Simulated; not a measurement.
# Calculations on TiC

### Vibrations

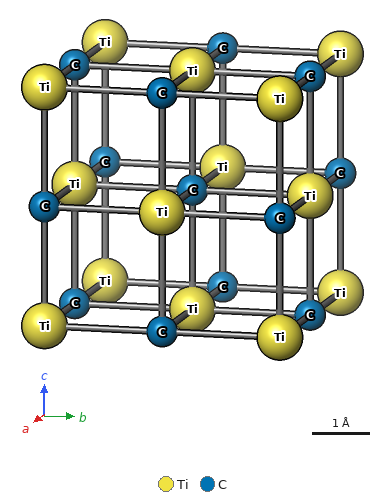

Lattice vibrations of solid TiC, space group Fm-3m (No. 225), at the zone centre. Style: ball-and-stick. Shown: the conventional cell (4 times the calculation's cell), slightly off an axis. Lengths and directions refer to the drawn axes.

The calculation used an electronic-structure code, DFT PBEsol, scalar-relativistic, plane waves, PAW.

Input
```yaml
crystal:
  lattice:
    - [0.0, 2.1468003956, 2.1468003956]
    - [2.1468003956, 0.0, 2.1468003956]
    - [2.1468003956, 2.1468003956, 0.0]
  atoms:
    - { symbol: Ti, position: [0.0, 0.0, 0.0] }
    - { symbol: C, position: [0.5, 0.5, 0.5] }
basis:
  ecutwfc: 420
kpoints:
  mp_grid: { grid: [16, 16, 16] }
hamiltonian:
  xc: pbesol
scf:
  occupations: { method: fermi_dirac, width: 0.15 }
output:
  eigenvalues: true
phonons:
  method: dfpt
  eigenvectors: true
```

Run as
```bash
dft run input.yaml --threads 1 --pin off --max-ram 3072MiB --backend cpu --events-out ev --progress --plain --runs-dir out
```

The frequencies depend somewhat on the k-mesh and the smearing.

Question: Give the spectrum at this point.

Answer: The calculation's cell holds 2 atoms, so there are 3 optical modes, in 1 level. The optical modes span T₁u. No level is unstable.

```tsv
level	symmetry	frequency (cm⁻¹)	activity
1	T₁u	541	infrared-active
```

In this calculation the crystal has no gap, so free carriers would screen its infrared response.

The modes drawn as arrows (one member of each degenerate set):

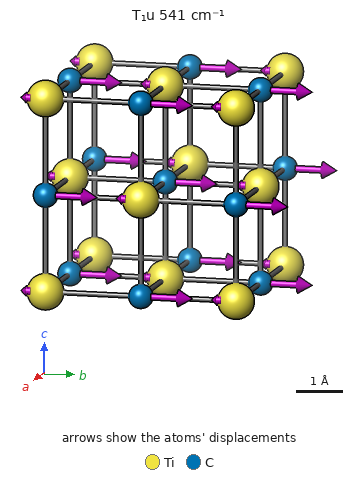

### Vibrations

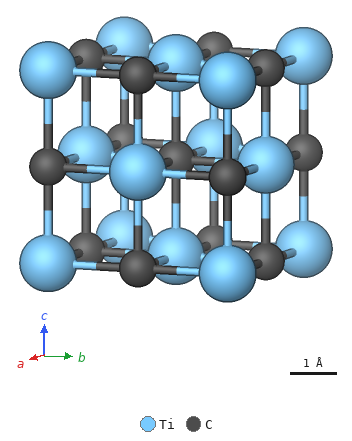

Normal modes of solid TiC at 0.98 times its rest volume, space group Fm-3m (No. 225), at the zone centre. A ball-and-stick model of the conventional cell (4 times the calculation's cell), seen slightly off an axis. Lengths and directions refer to the drawn axes.

Level of theory: DFT PBEsol, scalar-relativistic, plane waves, PAW. Set-up: plane-wave cutoff 420 eV; k-point mesh 16 × 16 × 16; occupations fermi dirac; smearing width 0.15 eV; no spin polarisation.

The frequencies depend somewhat on the k-mesh and the smearing.

**Which optical modes does it have, at what frequencies, and is it stable there?**

The calculation's cell holds 2 atoms, so there are 3 optical modes, in 1 level. The optical modes span T₁u. No level is unstable.

```json
{"level": "1", "symmetry": "T₁u", "frequency (cm⁻¹)": "562", "activity": "infrared-active"}
```

In this calculation the crystal has no gap, so free carriers would screen its infrared response.

The modes drawn as arrows (one member of each degenerate set):

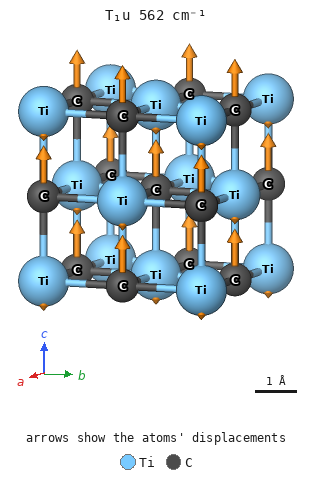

### One mode

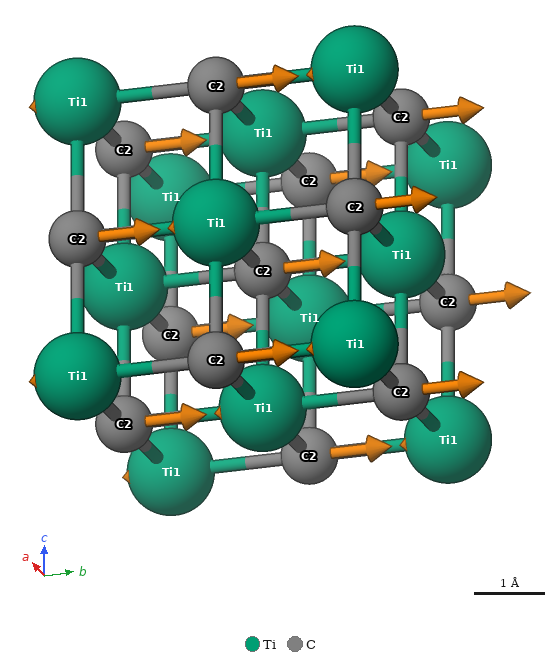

One vibrational mode of a crystal of TiC relaxed at 18 GPa at the zone centre. The orange arrows give the relative displacements of the atoms. Style: ball-and-stick. Shown: the conventional cell (4 times the calculation's cell), from a free direction. Lengths and directions refer to the drawn axes.

All numbers below come from DFT PBEsol, scalar-relativistic, plane waves, PAW. Settings: plane-wave cutoff 420 eV; k-point mesh 18 × 18 × 18; occupations fermi dirac; smearing width 0.15 eV; target pressure 18 GPa; no spin polarisation.

The frequencies depend somewhat on the k-mesh and the smearing.

Question: Give the symmetry, activity and frequency of this mode.

Answer: This is the T₁u mode (triply degenerate; one member of the set is drawn) at 601 cm⁻¹, the only optical level, infrared-active by symmetry. The C sublattice moves against the Ti sublattice, along b; it stretches short C–Ti bonds (2.10 Å); the kinetic energy is shared as C 80 %, Ti 20 %. In this calculation the crystal has no gap, so free carriers would screen its infrared response.

### One mode

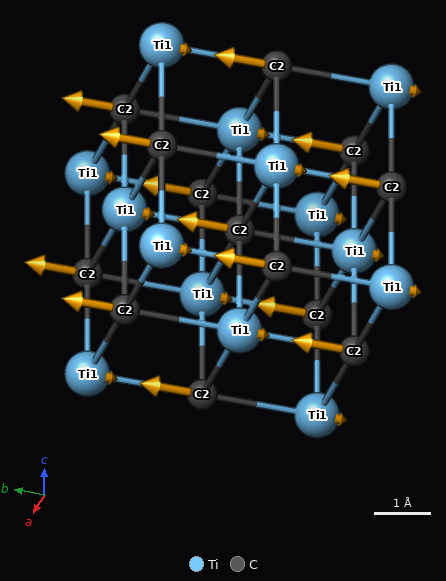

One vibrational mode of crystalline TiC at 1.02 times its rest volume at the zone centre. Displacements are drawn as orange arrows; their common scale and sign are arbitrary. Style: ball-and-stick. Shown: the conventional cell (4 times the calculation's cell), from a free direction. Lengths and directions refer to the drawn axes.

Method: DFT PBEsol, scalar-relativistic, plane waves, PAW.

Input
```yaml
crystal:
  lattice:
    - [0.0, 2.1610180311, 2.1610180311]
    - [2.1610180311, 0.0, 2.1610180311]
    - [2.1610180311, 2.1610180311, 0.0]
  atoms:
    - { symbol: Ti, position: [0.0, 0.0, 0.0] }
    - { symbol: C, position: [0.5, 0.5, 0.5] }
basis:
  ecutwfc: 420
kpoints:
  mp_grid: { grid: [16, 16, 16] }
hamiltonian:
  xc: pbesol
scf:
  occupations: { method: fermi_dirac, width: 0.15 }
output:
  eigenvalues: true
phonons:
  method: dfpt
  eigenvectors: true
```

Command:
```bash
dft run input.yaml --threads 1 --pin off --max-ram 3072MiB --backend cpu --events-out ev --progress --plain --runs-dir out
```

The frequencies depend somewhat on the k-mesh and the smearing.

Give the symmetry, activity and frequency of this mode.

Answer. This is the T₁u mode (triply degenerate; one member of the set is drawn) at 522 cm⁻¹, the only optical level, infrared-active by symmetry. The C sublattice moves against the Ti sublattice, along b; it stretches short C–Ti bonds (2.16 Å); the kinetic energy is shared as C 80 %, Ti 20 %. In this calculation the crystal has no gap, so free carriers would screen its infrared response.

### Softest mode

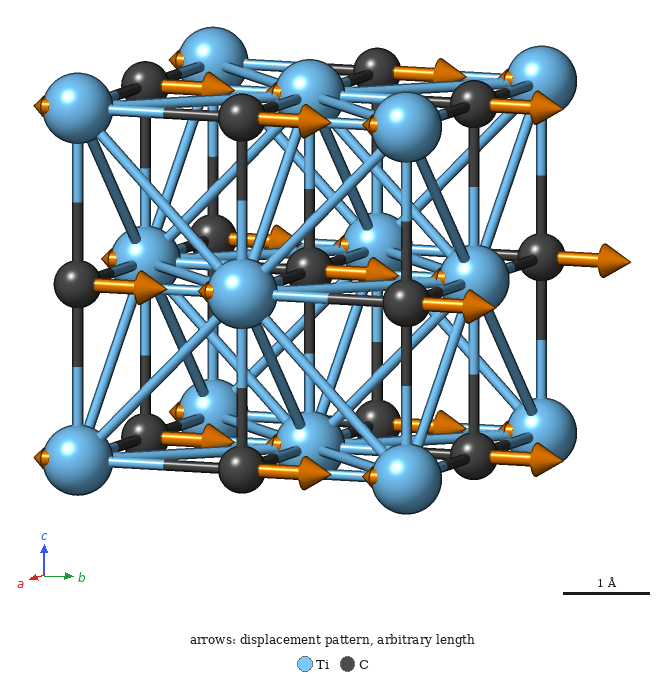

The lowest optical mode of solid TiC relaxed at 35 GPa, space group Fm-3m (No. 225), at the zone centre. The orange arrows are the displacements of the atoms (eigenvector over the root of the mass), of arbitrary overall length and sign. The picture is a ball-and-stick view of the conventional cell (4 times the calculation's cell), seen slightly off an axis. Lengths and directions refer to the drawn axes.

All numbers below come from an electronic-structure code, DFT PBEsol, scalar-relativistic, plane waves, PAW.

Input file:
```yaml
crystal:
  lattice:
    - [0.0, 2.0721891536, 2.0721891536]
    - [2.0721891536, 0.0, 2.0721891536]
    - [2.0721891536, 2.0721891536, 0.0]
  atoms:
    - { symbol: Ti, position: [0.0, 0.0, 0.0] }
    - { symbol: C, position: [0.5, 0.5, 0.5] }
basis:
  ecutwfc: 420
kpoints:
  mp_grid: { grid: [18, 18, 18] }
hamiltonian:
  xc: pbesol
scf:
  occupations: { method: fermi_dirac, width: 0.15 }
output:
  eigenvalues: true
phonons:
  method: dfpt
  eigenvectors: true
```

Command:
```bash
dft run input.yaml --threads 1 --pin off --max-ram 3072MiB --backend cpu --events-out ev --progress --plain --runs-dir out
```

The frequencies depend somewhat on the k-mesh and the smearing.

> Is the structure stable against all modes at this point?

Yes: this softest mode has a real frequency, and so have all others here. That speaks for this wave vector alone: the rest of the zone isn't judged here. This is the T₁u mode (triply degenerate; one member of the set is drawn) at 80.3 meV, the only optical level, infrared-active by symmetry. The C sublattice moves against the Ti sublattice, along b; it stretches short C–Ti bonds (2.07 Å); the kinetic energy is shared as C 80 %, Ti 20 %. In this calculation the crystal has no gap, so free carriers would screen its infrared response.

### Softest mode

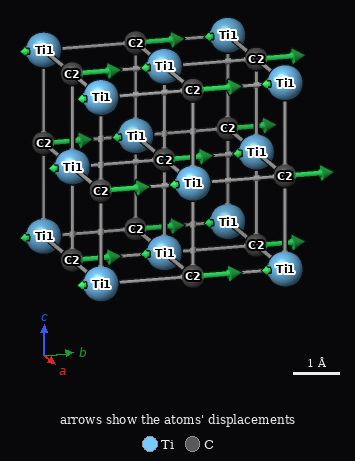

The lowest optical mode of solid TiC relaxed at 7 GPa, space group Fm-3m (No. 225), at the zone centre. The green arrows are the displacements of the atoms (eigenvector over the root of the mass), of arbitrary overall length and sign. Style: ball-and-stick. Shown: the conventional cell (4 times the calculation's cell), slightly off an axis. Lengths and directions refer to the drawn axes.

All numbers below come from an electronic-structure code, DFT PBEsol, scalar-relativistic, plane waves, PAW.

Input file:
```yaml
crystal:
  lattice:
    - [0.0, 2.1290508631, 2.1290508631]
    - [2.1290508631, 0.0, 2.1290508631]
    - [2.1290508631, 2.1290508631, 0.0]
  atoms:
    - { symbol: Ti, position: [0.0, 0.0, 0.0] }
    - { symbol: C, position: [0.5, 0.5, 0.5] }
basis:
  ecutwfc: 420
kpoints:
  mp_grid: { grid: [16, 16, 16] }
hamiltonian:
  xc: pbesol
scf:
  occupations: { method: fermi_dirac, width: 0.15 }
output:
  eigenvalues: true
phonons:
  method: dfpt
  eigenvectors: true
```

Run as
```bash
dft run input.yaml --threads 1 --pin off --max-ram 3072MiB --backend cpu --events-out ev --progress --plain --runs-dir out
```

The frequencies depend somewhat on the k-mesh and the smearing.

Is the structure stable against all modes at this point?

Yes: this softest mode has a real frequency, and so have all others here. That speaks for this wave vector alone: the rest of the zone isn't judged here. This is the T₁u mode (triply degenerate; one member of the set is drawn) at 566 cm⁻¹, the only optical level, infrared-active by symmetry. The C sublattice moves against the Ti sublattice, along b; it stretches short C–Ti bonds (2.13 Å); the kinetic energy is shared as C 80 %, Ti 20 %. In this calculation the crystal has no gap, so free carriers would screen its infrared response.

Run times: 5 timed runs behind this (PBEsol phonon) needed 16 to 19 s of wall time each (median 16 s), on one thread of Intel Xeon Platinum 8488C (Sapphire Rapids). The hosts were shared, so the times are rough. The program was a development build.
